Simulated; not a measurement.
The structure in question:

```
CELL_PARAMETERS angstrom
-5.40194 -5.40194 5.40194
5.40194 -5.40194 -5.40194
5.40194 5.40194 5.40194
ATOMIC_POSITIONS crystal
Si 0.24915 0.74947 0.74943
Si 0.00000 0.74545 0.99913
Si 0.50123 0.50038 0.75000
Si 0.24946 0.49801 0.99912
Si 0.99995 0.49787 0.24870
Si 0.75046 0.74967 0.24848
Si 0.50125 0.75002 0.50037
Si 0.00000 0.99913 0.74543
Si 0.75046 0.24853 0.74963
Si 0.49867 0.24872 0.99907
Si 0.25423 0.25341 0.25338
Si 0.99995 0.24872 0.49783
Si 0.75079 0.50026 0.50023
Si 0.74575 0.99915 0.99913
Si 0.49869 0.99911 0.24870
Si 0.24945 0.99916 0.49797
Si 0.24997 0.74914 0.49906
Si 0.99996 0.75131 0.75128
Si 0.50233 0.50146 0.50145
Si 0.24995 0.49909 0.74909
Si 0.99996 0.49730 0.99924
Si 0.75223 0.75155 0.99924
Si 0.49995 0.74913 0.24911
Si 0.99995 0.99927 0.49727
Si 0.74995 0.24908 0.49909
Si 0.49994 0.24913 0.74910
Si 0.24771 0.24703 0.99927
Si 0.99998 0.24680 0.24676
Si 0.74994 0.49913 0.24904
Si 0.75225 0.99931 0.75154
Si 0.49764 0.99911 0.99908
Si 0.24772 0.99930 0.24698
Co 0.00000 0.00000 0.00000
```

What would you see if this were drawn?

The material is CoSi32. Cell content 1 Co, 32 Si; Z = 1. Co is linked to ten Si at 2.37 to 2.69 Å. The bonds build a three-dimensional framework.

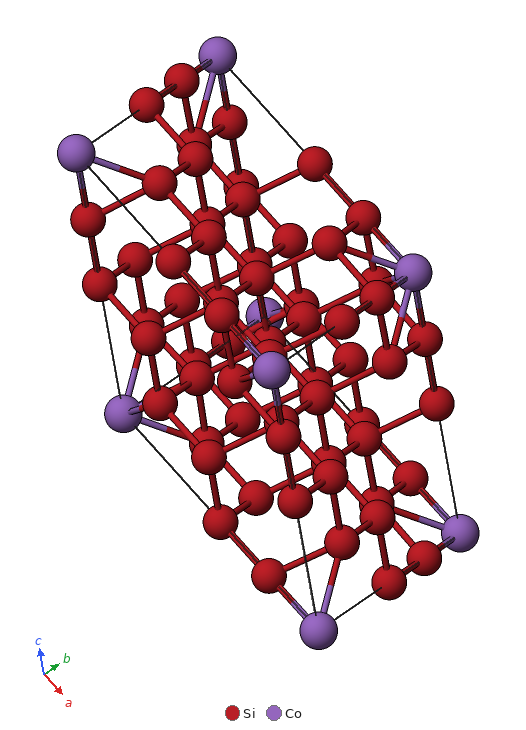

View slightly off an axis, drawn as a ball-and-stick model. The simulation cell is outlined; an atom on or near a face, edge or corner is repeated at each equivalent position.

Provenance: a structure listed in the Materials Project, repeated into a supercell with a point defect put in. Later steps of the study changed the cell or its atoms. It was run through an electronic-structure code as a DFT input.

Cost: the LDA path search behind this (33 atoms in its input) took 3.5 min on 8 threads of Intel Xeon 6975P-C (Granite Rapids), with a peak memory of 5.5 GiB. Command: `dft run input.yaml --threads 8 --pin off --max-ram 20480MiB --backend cpu --events-out ev --progress --plain --runs-dir out`. The host was shared, and the program was a development build.
